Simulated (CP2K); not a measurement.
**Energy of KF along an even scaling of the cell**

System: KF (2 atoms in the cell).
Method: Kohn-Sham DFT of a periodic cell, PBE, GTH-PBE with UZH-TZVP basis, no spin polarisation (CP2K 2026.2).

The 6 runs differ only in the geometry, by an even scaling of the cell at fixed fractional positions. The structure derives from a Materials Project entry.

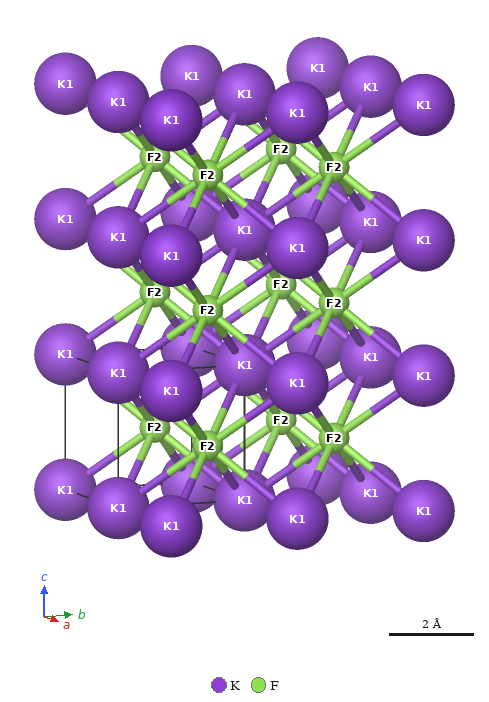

Figure 1. The structure of run 4 (ball-and-stick view of the cell of the calculation, repeated 2 × 2 × 3, seen slightly off an axis; atoms are numbered from 1 in the order of the input).

## Input of run 4
```
&GLOBAL
  PROJECT kf_eos
  RUN_TYPE ENERGY_FORCE
  PRINT_LEVEL LOW
&END GLOBAL
&FORCE_EVAL
  METHOD QS
  STRESS_TENSOR ANALYTICAL
  &DFT
    BASIS_SET_FILE_NAME BASIS_MOLOPT_UZH
    POTENTIAL_FILE_NAME POTENTIAL_UZH
    WFN_RESTART_FILE_NAME previous-RESTART.kp
    &MGRID
      CUTOFF 750
      REL_CUTOFF 60
      NGRIDS 4
    &END MGRID
    &QS
      METHOD GPW
      EPS_DEFAULT 1.0E-10
    &END QS
    &KPOINTS
      SCHEME MONKHORST-PACK 8 8 8
      GAMMA_CENTERED T
      SYMMETRY T
      SYMMETRY_BACKEND SPGLIB
    &END KPOINTS
    &SCF
      SCF_GUESS RESTART
      EPS_SCF 1.0E-6
      MAX_SCF 100
      ADDED_MOS 10
      CHOLESKY OFF
      EPS_EIGVAL 1.0E-7
      &DIAGONALIZATION ON
        ALGORITHM STANDARD
      &END DIAGONALIZATION
      &MIXING ON
        METHOD BROYDEN_MIXING
        ALPHA 0.4
        BETA 1.5
        NBUFFER 8
      &END MIXING
      &SMEAR ON
        METHOD FERMI_DIRAC
        ELECTRONIC_TEMPERATURE [K] 580.226
      &END SMEAR
    &END SCF
    &XC
      &XC_FUNCTIONAL PBE
      &END XC_FUNCTIONAL
    &END XC
    &PRINT
      &KPOINTS ON
      &END KPOINTS
      &MULLIKEN ON
      &END MULLIKEN
      &MO ON
        ENERGIES T
        OCCUPATION_NUMBERS T
        &EACH
          QS_SCF 0
        &END EACH
        ADD_LAST NUMERIC
      &END MO
    &END PRINT
  &END DFT
  &SUBSYS
    &CELL
      A 3.2805381124 0.0000000000 0.0000000000
      B 0.0000000000 3.2805381124 0.0000000000
      C 0.0000000000 0.0000000000 3.2805381124
      PERIODIC XYZ
    &END CELL
    &COORD
      SCALED
      K   0.0000000000 0.0000000000 0.0000000000
      F   0.5000000000 0.5000000000 0.5000000000
    &END COORD
    &KIND K
      BASIS_SET TZVP-MOLOPT-PBE-GTH-q9
      POTENTIAL GTH-PBE-q9
    &END KIND
    &KIND F
      BASIS_SET TZVP-MOLOPT-PBE-GTH-q7
      POTENTIAL GTH-PBE-q7
    &END KIND
    &PRINT
      &ATOMIC_COORDINATES ON
      &END ATOMIC_COORDINATES
      &CELL ON
      &END CELL
      &SYMMETRY ON
      &END SYMMETRY
    &END PRINT
  &END SUBSYS
  &PRINT
    &FORCES ON
    &END FORCES
    &STRESS_TENSOR ON
    &END STRESS_TENSOR
  &END PRINT
&END FORCE_EVAL
```

Command:
```bash
OMP_NUM_THREADS=1 cp2k.psmp -i kf_eos.inp -o kf_eos.out
```

Lattice vectors (Å) and fractional positions of run 4:
```
   3.280538    0.000000    0.000000
   0.000000    3.280538    0.000000
   0.000000    0.000000    3.280538
K   0.000000  0.000000  0.000000
F   0.500000  0.500000  0.500000
```

Run 3 differs from it as follows:
```diff
-      A 3.2805381124 0.0000000000 0.0000000000
-      B 0.0000000000 3.2805381124 0.0000000000
-      C 0.0000000000 0.0000000000 3.2805381124
+      A 3.2370821598 0.0000000000 0.0000000000
+      B 0.0000000000 3.2370821598 0.0000000000
+      C 0.0000000000 0.0000000000 3.2370821598
```

## Results, with one run withheld

| run | volume per atom (Å³) | free energy per atom, from the lowest run given (meV) | pressure (GPa) | gap on the mesh (eV) |
| --- | --- | --- | --- | --- |
| 1 | 16.268 | 6.27 | 2.49 | 6.70 |
| 2 | 16.614 | 1.88 | 1.59 | 6.54 |
| 3 | 16.960 | ? | ? | ? |
| 4 | 17.652 | 0.00 | −0.56 | 6.12 |
| 5 | 17.999 | 1.83 | −1.13 | 5.99 |
| 6 | 18.345 | 4.81 | −1.63 | 5.87 |

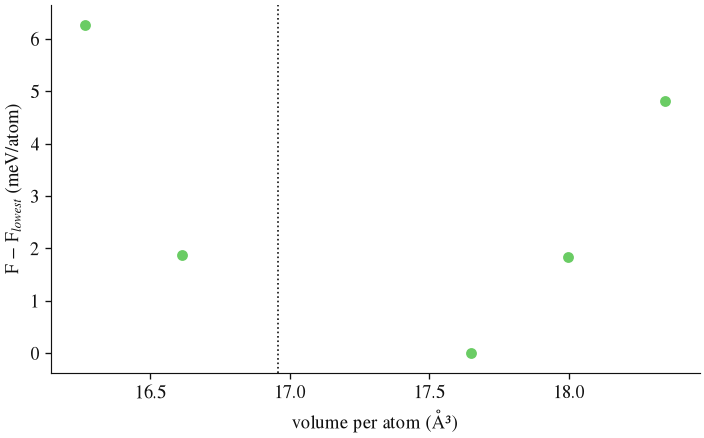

Figure 2. Free energy per atom of the runs given; the dotted line marks run 3.

Estimate the energy of run 3 from the others.

A cubic polynomial in V^(−2/3) (the Birch–Murnaghan form), fitted to the 5 runs given, misses them by at most 0.08 meV per atom. With x = V^(−2/3) − 0.14924 Å⁻², it reads F = −0.88349 − 177.82 x + 1.7433e+05 x² + 3.2543e+06 x³ (meV per atom). At run 3 it gives −0.36 meV per atom, and the run itself gives −0.67. The slope of the fit gives a pressure −dF/dV of 0.63 GPa there, and the run prints 0.80 GPa. The two needn't agree exactly: the fit is approximate, and the printed stress carries an error of its own. The fit has its minimum at 17.258 Å³ per atom, where V d²F/dV² gives 33.2 GPa: the bulk modulus at this level, since symmetry fixes the shape and the positions. The gap on the mesh goes, without turning, from 6.70 eV in run 1 to 5.87 eV in run 6; run 3 has 6.39 eV. These are gaps of this functional on this mesh, which can miss the band edges; they aren't the measured gap.

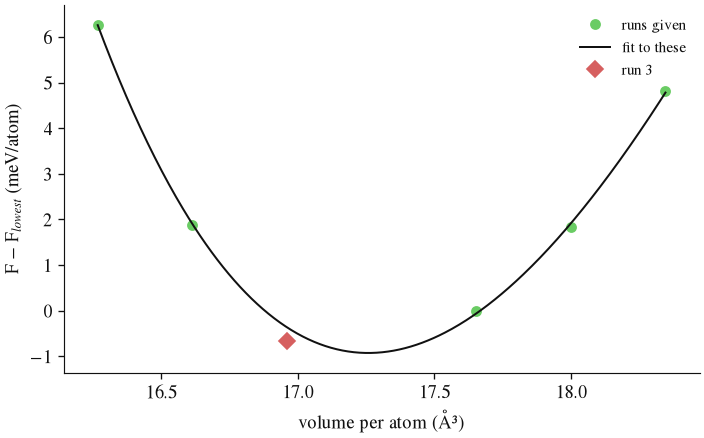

Figure 3. The fit and the withheld run.

## Some lines of the output (run 3)
```
[...]
 MO| Band gap:            0.402234 a.u.         10.945351 eV
 MO| Band gap:            0.378776 a.u.         10.307006 eV
 MO| Band gap:            0.346298 a.u.          9.423236 eV
 MO| Band gap:            0.330140 a.u.          8.983566 eV
 MO| Band gap:            0.405315 a.u.         11.029179 eV
 MO| Band gap:            0.376453 a.u.         10.243815 eV
 MO| Band gap:            0.352491 a.u.          9.591775 eV
 MO| Band gap:            0.335223 a.u.          9.121895 eV
 MO| Band gap:            0.375213 a.u.         10.210064 eV
 MO| Band gap:            0.347457 a.u.          9.454777 eV
 MO| Band gap:            0.336850 a.u.          9.166159 eV
 MO| Band gap:            0.340850 a.u.          9.275009 eV
 MO| Band gap:            0.334866 a.u.          9.112164 eV
 MO| Band gap:            0.325765 a.u.          8.864515 eV
```

Time and hardware: 6 timed runs behind this (PBE single point; inputs of 2 atoms) needed 42 to 65 s of wall time each (median 57 s), on one thread of Arm Neoverse V1. The hosts were shared with other jobs, which can slow a run.
